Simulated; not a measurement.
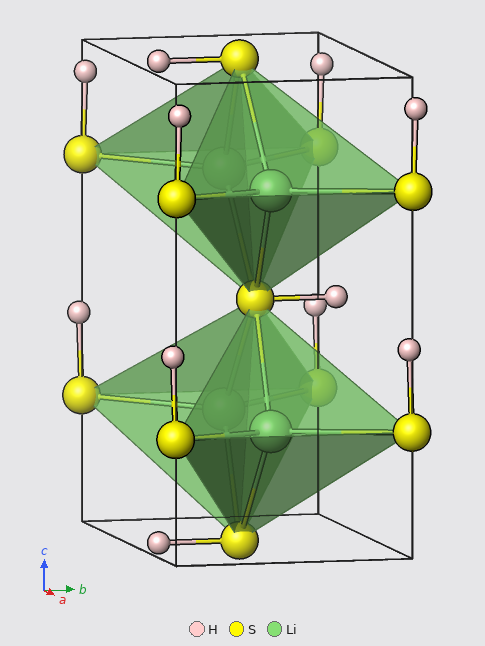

Crystal structure, polyhedral style, seen slightly off an axis. One conventional unit cell is framed, with atoms on its boundary repeated.

LiHS, space group Pmc2_1 (No. 26), a = 6.23 Å, b = 3.99 Å, c = 7.94 Å, α = 90.00°, β = 90.00°, γ = 90.00°.

Setup: DFT, PAW plane waves, r2SCAN; a cutoff energy of 500 eV, Brillouin-zone sampling on a 4×7×4 mesh, Gaussian smearing of 0.017 eV, no spin polarisation.

> How large a gap does the method give, if there is one?

An insulator at this level, with a gap of 3.89 eV on the k-mesh (the true edges may lie between mesh points, so the gap can be somewhat smaller).

> Which way would the volume go on relaxing?

The computed pressure is -1.7 GPa (stretched: it would shrink).

The picture shows a structure as deposited in the Crystallography Open Database, scaled to 104.2 % of the listed volume; the geometry isn't optimised. It was run through an electronic-structure code as a DFT input.

Run time: the run behind this (12 atoms in its input) took 90 s of wall time on one thread (processor not recorded). The program was a development build.
